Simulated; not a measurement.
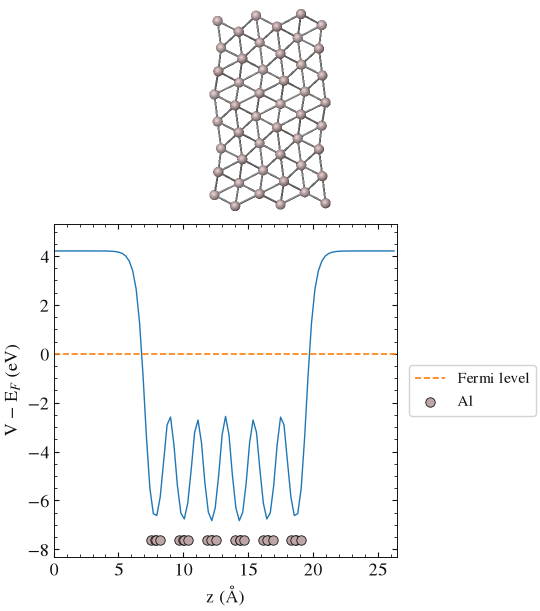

Plane-averaged electrostatic potential energy of an electron across the slab; circles at the bottom mark the heights of the atoms (positions after relaxation). The structure is drawn too.

The material is a (102) slab cut from Al (P6_3/mmc), 24 atoms in the cell.

Method: DFT r2SCAN, scalar-relativistic, plane waves, PAW, no spin polarisation, 12×4×1 k mesh, 500 eV cutoff.

What is the work function?

Answer. The work function is 4.21 eV, the same on both faces. The two vacuum levels agree, so the slab has no net dipole along its normal.

How thick are slab and vacuum?

Answer. The outermost atoms are 11.6 Å apart, which leaves 15.0 Å of vacuum in a cell 26.5 Å high.

The r2SCAN relaxation behind this (24 atoms in its input) needed 13 min of wall time on 2 threads of Intel Xeon at 2.5 GHz (Skylake/Cascade Lake), with a peak memory of 3 GiB. The host was shared, so the time is rough. The program was a development build.
